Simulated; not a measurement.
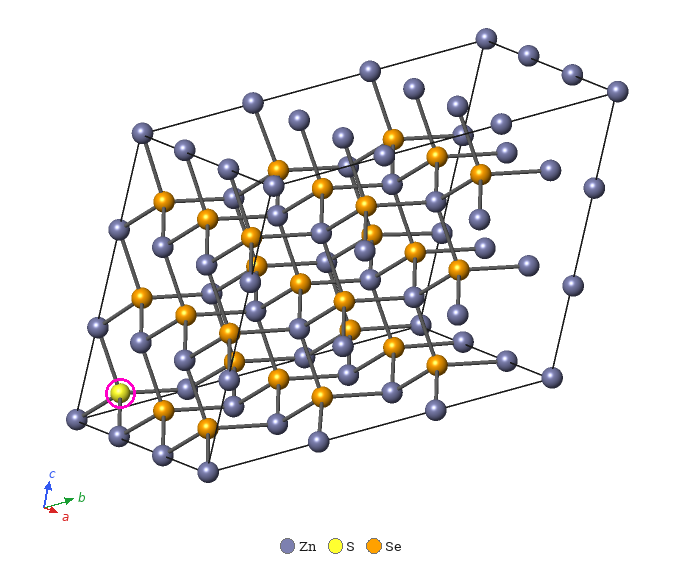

Ball-and-stick drawing of the structure, looking slightly off an axis. Atoms at the boundary of the simulation cell (the box) are drawn once for each face, edge or corner they touch.

The cell measures a = 12.02 Å, b = 12.02 Å, c = 12.02 Å, α = 60.00°, β = 60.00°, γ = 60.00°.

Contacts drawn as bonds: S–Zn up to 2.95 Å, Se–Zn up to 3.09 Å (cut-off distances).

The composition is Zn₂₇Se₂₆S.

What are the crystal system and the lattice centring?

Answer. Face-centred cubic.

Identify the circled atom and its coordination.

Answer. It is the only sulfur atom in the cell, bonded to four Zn in a tetrahedral arrangement at about 2.4 Å.

Describe the environment of the Se atoms.

Answer. Each Se has four Zn in a tetrahedral arrangement at about 2.5 Å.

How far does the bonding extend?

Answer. The bonds build a three-dimensional framework.

Its origin is a structure as deposited in the Crystallography Open Database, repeated into a supercell with a point defect put in. The atoms were relaxed in a fixed cell with the program, DFT, PBE, plane-wave PAW, scalar-relativistic, frozen cores.

The run behind this (54 atoms in its input) needed 3 min on 4 threads of Intel Xeon 6975P-C (Granite Rapids), with a peak memory of 5.5 GiB. Command: `dft run input.yaml --threads 4 --pin off --max-ram 8192MiB --backend cpu --events-out ev --progress --plain --runs-dir out`. The host was shared, so the time is rough. The program was a development build.
